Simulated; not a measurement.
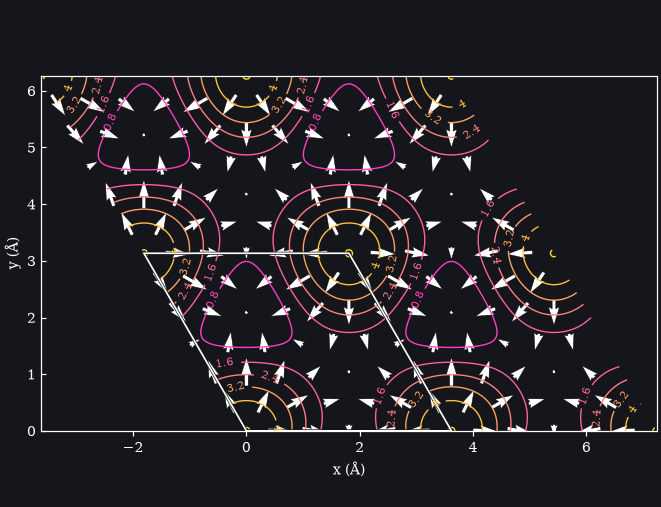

Energy landscape of a bilayer of two HfS₂ sheets (1T type) (6 atoms in the cell). 
- The upper layer of a bilayer is slid over the lower one; relaxed at each slide: nothing; the origin of the map has S4 above S3; the distance between the facing planes is held at 3.29 Å.
- Places are given modulo a cell vector. The map is drawn in real space over the plane of the slide.
- The grid has 6 × 6 points; 10 points were computed and 26 follow by symmetry.
- All energies are given in meV/Å² relative to the lowest grid point.
- At a held distance the lowest stacking need not be the one that binds best once the distance relaxes.
- Method: DFT PBE+D3(BJ), scalar-relativistic, plane waves, PAW. Settings: cutoff 420 eV, k-mesh 9×9×1, gaussian smearing 0.05 eV, no spin polarisation.

In the figure: contour lines labelled in meV/Å², arrows along the force (downhill), their lengths compressed, the outline of one cell of the 2 × 2 shown. Between grid points the surface is interpolated. 

What does the map say about the system?

The lowest grid point is at (2/6, 4/6) of the cell vectors. A higher local minimum lies near (4/6, 2/6) of the cell vectors (0.92 meV/Å² above the lowest at that grid point). The highest grid point, (0/6, 0/6) of the cell vectors, lies 4.81 meV/Å² above the lowest. On the interpolated surface the easiest way out of the lowest well to the well at (4/6, 2/6) of the cell vectors passes a barrier of about 1.1 meV/Å². Facing atoms of the upper layer at the lowest point: S above S of a deeper plane, the Hf behind them above Hf; at the highest: S above S, the Hf behind them above S.

Each point was launched as `dft run input.yaml --threads 1 --pin off --max-ram 3072MiB --backend cpu --events-out ev --progress --plain --runs-dir out`. Time for the 10 points that were run: 9.4 min on 1 thread of AMD EPYC 7R43 64-Core Processor (Zen 3) (shared host).

PAW datasets: the set soft_1.
